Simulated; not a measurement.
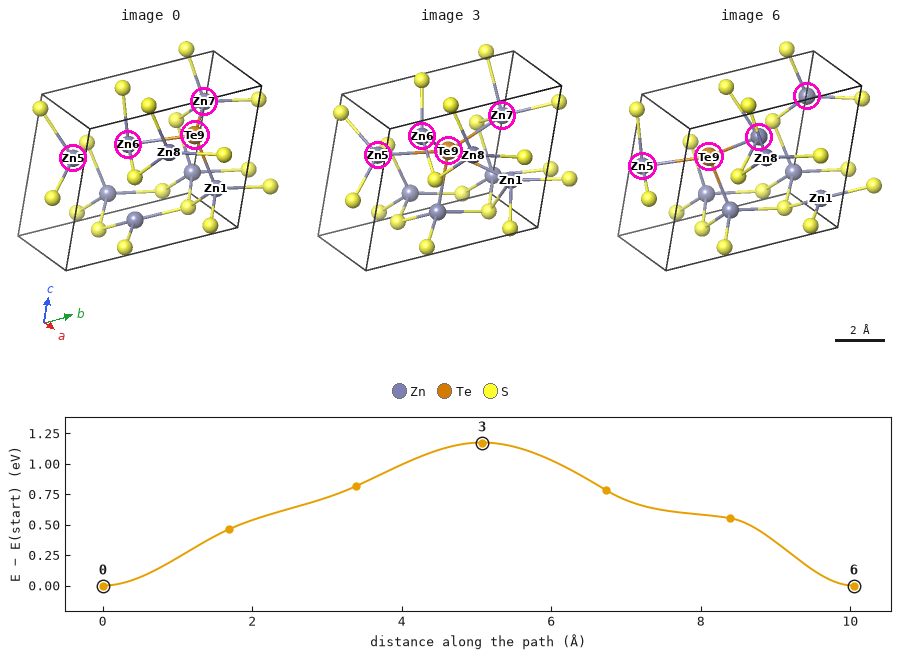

A nudged-elastic-band calculation for a defect cell of composition Zn8TeS6 (15 atoms in the cell). Images are numbered from 0 (start) to 6 (end). The picture is a ball-and-stick view of the reduced simulation cell (origin moved), seen slightly off an axis. The atoms that move most are ringed. Lengths and directions refer to the drawn axes. Bonds to atoms that aren't drawn are left out.

The calculation used DFT PBE, scalar-relativistic, plane waves, PAW.

Input
```yaml
crystal:
  lattice:
    - [5.4423087469, 0.0, 5.4423087469]
    - [0.0, -5.4423087469, 5.4423087469]
    - [5.4423087469, -5.4423087469, 0.0]
  atoms:
    - { symbol: Zn, position: [0.5050477165, 0.9918042426, 0.0113437983] }
    - { symbol: Zn, position: [0.5110775412, 0.5284823581, -0.0680422574] }
    - { symbol: Zn, position: [0.0015456517, 0.9948397503, 0.0015456517] }
    - { symbol: Zn, position: [0.0015456517, 0.5020689462, 0.0015456517] }
    - { symbol: Zn, position: [0.4953836537, 1.093994078, 0.4953836537] }
    - { symbol: Zn, position: [0.4953836537, 0.4152386146, 0.4953836537] }
    - { symbol: Zn, position: [0.0113437983, 0.9918042426, 0.5050477165] }
    - { symbol: Zn, position: [-0.0680422574, 0.5284823581, 0.5110775412] }
    - { symbol: Te, position: [0.4124881782, 0.8375118218, 0.4124881782] }
    - { symbol: S, position: [0.8804792064, 0.8833748812, 0.3734884366] }
    - { symbol: S, position: [0.8804792064, 0.3626574758, 0.3734884366] }
    - { symbol: S, position: [0.3734884366, 0.8833748812, 0.8804792064] }
    - { symbol: S, position: [0.3734884366, 0.3626574758, 0.8804792064] }
    - { symbol: S, position: [0.8772440125, 0.8727559875, 0.8772440125] }
    - { symbol: S, position: [0.8740471139, 0.3759528861, 0.8740471139] }
basis:
  ecutwfc: 420
  xc_grid: 2
kpoints:
  mp_grid: { grid: [2, 2, 2], shift: [0.0, 0.0, 0.0] }
hamiltonian:
  xc: pbe
scf:
  occupations: { method: gaussian, width: 0.02 }
output:
  forces: true
neb:
  images: 5
  f_tol: 0.05
  max_iterations: 70
  order_check: false
  final_atoms:
    - { symbol: Zn, position: [0.5110774341, 1.0284824264, -0.0680422869] }
    - { symbol: Zn, position: [0.5050478828, 0.4918041594, 0.0113437983] }
    - { symbol: Zn, position: [0.0015455898, 1.0020688782, 0.0015455898] }
    - { symbol: Zn, position: [0.0015455898, 0.4948399422, 0.0015455898] }
    - { symbol: Zn, position: [0.4953837864, 0.9152384837, 0.4953837864] }
    - { symbol: Zn, position: [0.4953837864, 0.5939939435, 0.4953837864] }
    - { symbol: Zn, position: [-0.0680422869, 1.0284824264, 0.5110774341] }
    - { symbol: Zn, position: [0.0113437983, 0.4918041594, 0.5050478828] }
    - { symbol: Te, position: [0.412488101, 0.337511899, 0.412488101] }
    - { symbol: S, position: [0.880479268, 0.8626573479, 0.3734883157] }
    - { symbol: S, position: [0.880479268, 0.3833750684, 0.3734883157] }
    - { symbol: S, position: [0.3734883157, 0.8626573479, 0.880479268] }
    - { symbol: S, position: [0.3734883157, 0.3833750684, 0.880479268] }
    - { symbol: S, position: [0.8740471155, 0.8759528845, 0.8740471155] }
    - { symbol: S, position: [0.8772440354, 0.3727559646, 0.8772440354] }
```

Command:
```bash
dft run input.yaml --threads 4 --pin off --max-ram 10240MiB --backend cpu --events-out ev --progress --plain --runs-dir out
```

**Read off the barrier and say what moves.**

The Te atom travels furthest, 3.85 Å from end to end, along −b, on a path that bends up to 0.65 Å away from the straight line. At the highest image its nearest neighbour (Zn) is 2.57 Å away, against 2.54 Å at the start, and the surrounding atoms stand up to 1.28 Å off the mean of their end positions. The barrier is about 1.18 eV in both directions, with image 3 at the top; the ends have the same energy. The band converged in 26 iterations, with a climbing image at the top.

Limits of the set-up: the periodic images lie only 7.7 Å apart, so the values are limited by the cell's size.

A run of the PBE path search behind this (15 atoms in its input) took 8.7 min (wall time) on 4 threads of Intel Xeon Platinum 8488C (Sapphire Rapids), with a peak memory of 2.1 GiB. The host was shared with other jobs. The program was a development build.
